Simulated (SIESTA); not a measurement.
## A series of single points on HfO2

System: HfO2 (P4₂/nmc, 6 atoms in the cell).
Method: Kohn-Sham DFT of a periodic cell, PBEsol, PseudoDojo 0.4 standard, converted to PSML, no spin polarisation (SIESTA 5.4.2).

The 7 runs differ only in the geometry, by an even scaling of the cell at fixed fractional positions. The structure derives from a Materials Project entry.

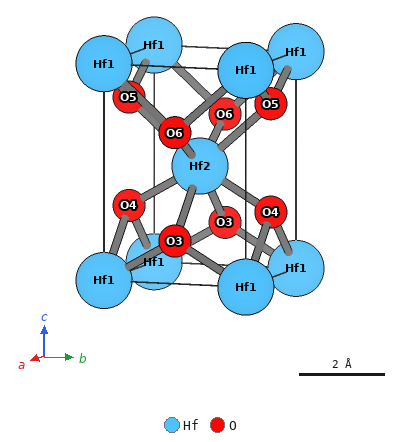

Figure 1. The structure of run 4 (ball-and-stick view of the cell of the calculation, seen slightly off an axis; atoms are numbered from 1 in the order of the input). An atom can appear more than once, as a periodic image.

### Input of run 4
```
SystemName                      HfO2
SystemLabel                     HfO2
NumberOfSpecies                 2
NumberOfAtoms                   6
%block ChemicalSpeciesLabel
  1  72 Hf
  2   8 O
%endblock ChemicalSpeciesLabel

LatticeConstant                 1.0 Ang
%block LatticeVectors
     3.5580193300     0.0000000000     0.0000000000
     0.0000000000     3.5580193300     0.0000000000
     0.0000000000     0.0000000000     5.1718612100
%endblock LatticeVectors
AtomicCoordinatesFormat         Fractional
%block AtomicCoordinatesAndAtomicSpecies
     0.0000000000     0.0000000000     0.0000000000  1  Hf
     0.5000000000     0.5000000000     0.5000000000  1  Hf
     0.0000000000     0.5000000000     0.1972078800  2  O
     0.5000000000     0.0000000000     0.3027921200  2  O
     0.5000000000     0.0000000000     0.8027921200  2  O
     0.0000000000     0.5000000000     0.6972078800  2  O
%endblock AtomicCoordinatesAndAtomicSpecies

%block kgrid.MonkhorstPack
    6   0   0  0.0
    0   6   0  0.0
    0   0   4  0.0
%endblock kgrid.MonkhorstPack
XC.Functional                   GGA
XC.Authors                      PBEsol
PAO.BasisSize                   DZP
PAO.EnergyShift                 0.003 Ry
Mesh.Cutoff                     800 Ry
OccupationFunction              FD
ElectronicTemperature           0.05 eV
MaxSCFIterations                120
SCF.MustConverge                false
SCF.Mixer.Method                Pulay
SCF.Mixer.Weight                0.25
SCF.Mixer.History               8
SCF.DM.Tolerance                5.0e-05
SCF.H.Tolerance                 1.0e-03 eV
WriteForces                     true
Charge.Mulliken                 end
%block PAO.Basis
  Hf 5
  n=5 0 2
    3.241 0.000
  n=6 0 2
    8.114 0.000
  n=5 1 2
    3.929 0.000
  n=6 1 1
    8.114
  n=5 2 2
    7.842 0.000
%endblock PAO.Basis
```

Command:
```bash
siesta < HfO2.fdf > HfO2.out 2>&1
```

Lattice vectors (Å) and fractional positions of run 4:
```
   3.558019    0.000000    0.000000
   0.000000    3.558019    0.000000
   0.000000    0.000000    5.171861
Hf  0.000000  0.000000  0.000000
Hf  0.500000  0.500000  0.500000
O   0.000000  0.500000  0.197208
O   0.500000  0.000000  0.302792
O   0.500000  0.000000  0.802792
O   0.000000  0.500000  0.697208
```

Run 6 differs from it as follows:
```diff
-     3.5580193300     0.0000000000     0.0000000000
-     0.0000000000     3.5580193300     0.0000000000
-     0.0000000000     0.0000000000     5.1718612100
+     3.6048407432     0.0000000000     0.0000000000
+     0.0000000000     3.6048407432     0.0000000000
+     0.0000000000     0.0000000000     5.2399198202
```

### Results, with one run withheld

```tsv
run	volume per atom (Å³)	free energy per atom, from the lowest run given (meV)	pressure (GPa)	gap on the mesh (eV)
1	10.257	55.68	23.07	4.71
2	10.476	29.14	16.05	4.64
3	10.694	11.56	9.86	4.57
4	10.912	2.09	4.15	4.51
5	11.130	0.00	−0.95	4.44
6	11.349	?	?	?
7	11.567	14.95	−9.75	4.31
```

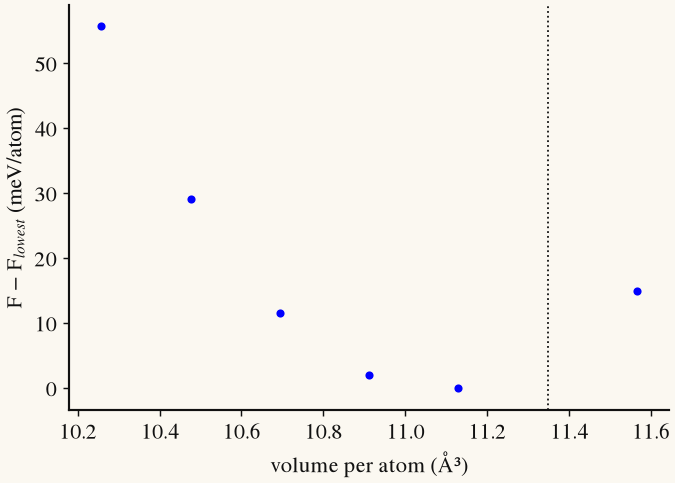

Figure 2. Free energy per atom of the runs given; the dotted line marks run 6.

What should run 6 give?

A cubic polynomial in V^(−2/3) (the Birch–Murnaghan form), fitted to the 6 runs given, misses them by at most 0.04 meV per atom. With x = V^(−2/3) − 0.20435 Å⁻², it reads F = 4.9685 + 3151.7 x + 4.8511e+05 x² + 28914 x³ (meV per atom). At run 6 it gives 4.47 meV per atom, and the run itself gives 4.49. The slope of the fit gives a pressure −dF/dV of −5.58 GPa there, and the run prints −5.54 GPa. The fit has its minimum at 11.089 Å³ per atom, where V d²F/dV² gives 252 GPa. Cell shape and fractional positions are held, so this is the stiffness under even scaling; the relaxed bulk modulus wasn't computed. The gap on the mesh goes, without turning, from 4.71 eV in run 1 to 4.31 eV in run 7; run 6 has 4.38 eV. These are gaps of this functional on this mesh, which can miss the band edges; they aren't the measured gap.

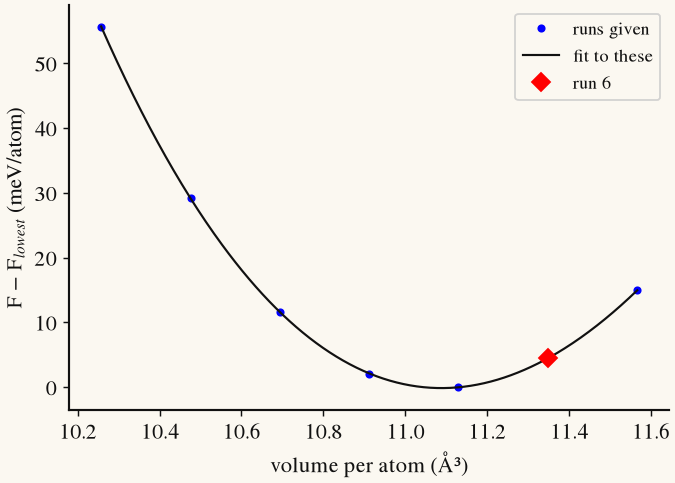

Figure 3. The fit and the withheld run.

### Some lines of the output (run 6)
```
[...]
outcell: Cell volume (Ang**3)        :     68.0921
stepf: Fermi-Dirac step function
siesta: Etot    =     -4859.112230
siesta: FreeEng =     -4859.112230
        iscf     Eharris(eV)        E_KS(eV)     FreeEng(eV)     dDmax    Ef(eV) dHmax(eV)
siesta: E_KS(eV) =            -4873.3709
siesta: E_KS - E_eggbox =     -4873.3709
siesta: Etot    =     -4873.370895
siesta: FreeEng =     -4873.370895
siesta:         Fermi =      -4.865080
siesta: Cell volume =         68.092112 Ang**3
    Orbital volume contribution        =           4.194215 eV
```

Notes: Points of doubt noted for this run: mulliken charges of long orbitals. Spin–orbit coupling is left out, which matters for Hf. With a small basis of atomic orbitals these values can differ much from converged plane-wave results.

Run times: 7 timed runs behind this (PBEsol single point; inputs of 6 atoms) needed 58 to 64 s of wall time each (median 60 s), on one thread of AMD EPYC 9R45 (Zen 5). Launch command of the longest: `siesta HfO2.fdf > HfO2.out 2>&1`. The hosts were shared with other jobs.
